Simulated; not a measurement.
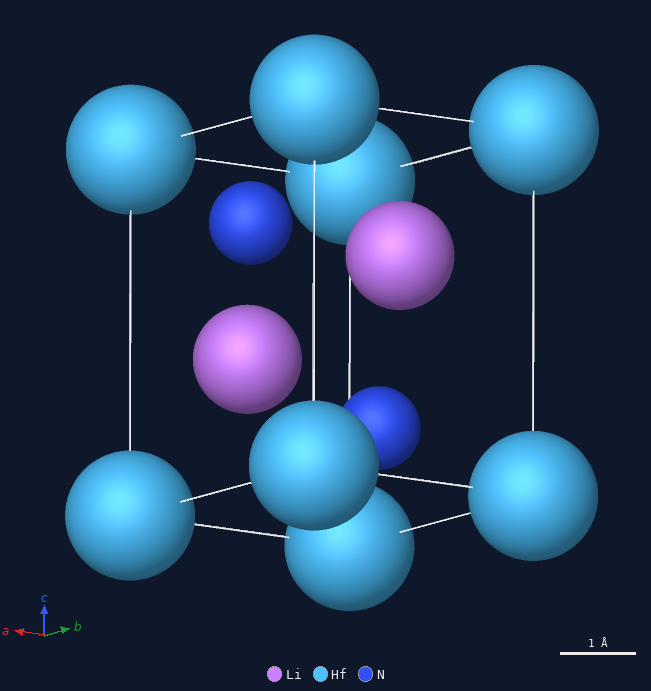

View from a general direction, drawn as a spheres-only model. One unit cell is framed, with atoms on its boundary repeated.

Li2HfN2, a = 3.18 Å, b = 3.18 Å, c = 5.25 Å, α = 90.38°, β = 90.12°, γ = 119.15°.

Level of theory and settings: DFT LDA, scalar-relativistic, plane waves, PAW, a cutoff energy of 420 eV, a 12×12×4 k-point grid, Gaussian smearing of 0.05 eV, no spin polarisation.

Metal or not?

A semiconductor at this level, with a gap of 2.47 eV on the k-mesh (the true edges may lie between mesh points, so the gap can be somewhat smaller).

Give the pressure and its sign.

The computed pressure is 21.0 GPa (compressed: it would expand). The stress isn't hydrostatic: its largest component is 25.4 GPa in size.

Its origin is a structure listed in the Materials Project. The cell was then strained or its atoms displaced on purpose. It was the input of a calculation with the program.

At this level of theory the cell isn't at rest (compressed, at 21 GPa and force components up to 3.9 eV/Å), so its distances can differ from those at equilibrium, the more so the softer the solid.

Run time: the LDA single point behind this (5 atoms in its input) took 46 s (wall time) on one thread of Arm Neoverse V1, with a peak memory of 0.56 GiB. Command: `dft run input.yaml --threads 1 --pin off --max-ram 2560MiB --backend cpu --events-out ev --progress --plain --runs-dir out`. The host was shared, and the program was a development build.
